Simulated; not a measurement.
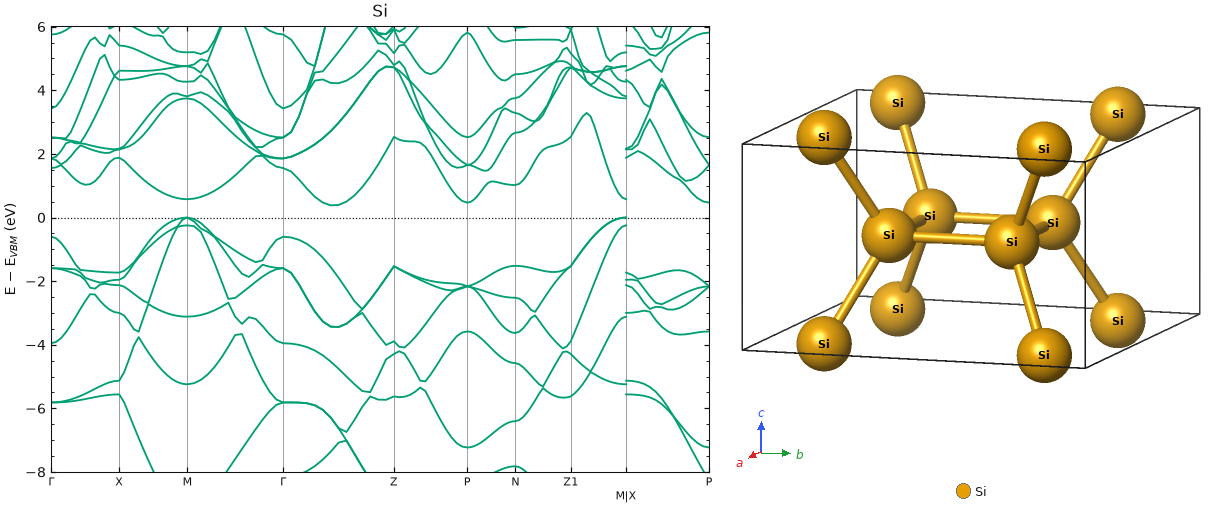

Band structure, beside the structure. Energies are counted from the top of the valence band.

System: Si, space group I4/mmm (No. 139), 4 atoms in the primitive cell.

```xyz
4
Lattice="-3.3254 3.3254 1.9224 3.3254 -3.3254 1.9224 3.3254 3.3254 -1.9224" Properties=species:S:1:pos:R:3 pbc="T T T"
Si   -2.1363    2.1363    1.9224
Si    2.1363   -2.1363    1.9224
Si    2.1363    2.1363    1.9224
Si    1.1892    1.1892    0.0000
```

Computed with an electronic-structure code: r2SCAN, built-in PAW, no spin polarisation, no spin-orbit coupling, 8×8×8 k mesh, 500 eV cutoff.

Question: Read off the fundamental gap and say whether it is direct.

Answer: The material is gapped. The gap along this path is 0.38 eV and indirect, from the valence-band top at M to the conduction-band bottom between Γ and Z; the smallest direct gap is 0.57 eV, at M. At P the lowest conduction band lies only 0.09 eV higher.

Question: How many bands meet at the valence-band top?

Answer: Two bands meet at the valence-band top at M: it is doubly degenerate (spin aside).

Question: How much do the top valence band and the lowest conduction band disperse along the path?

Answer: The top valence band spans 2.9 eV and the lowest conduction band 2.9 eV.

Question: What are the direct gaps at P, Z1 and M?

Answer: The direct gaps are 2.63 eV at P, 4.07 eV at Z1 and 0.57 eV at M.

The PAW data sets were made with another functional. LDA, GGA and most meta-GGA functionals understate gaps. This isn't the form of Si at room conditions, which is diamond. In reduced coordinates of the cell that was run, X is (0, 0, 0.5), M is (−0.5, 0.5, 0.5), Z is (0.334, 0.334, −0.334), P is (0.25, 0.25, 0.25), N is (0, 0.5, 0) and Z1 is (−0.334, 0.666, 0.334).

Cost: a run of the r2SCAN band structure behind this (4 atoms in its input) took 14 s (wall time) on one thread of Intel Xeon at 2.3 GHz, with a peak memory of 0.67 GiB. The command was `dft run input.yaml --threads 1 --pin off --max-ram 3584MiB --backend cpu --events-out ev --progress --plain --runs-dir out`. The host was shared, and the program was a development build.
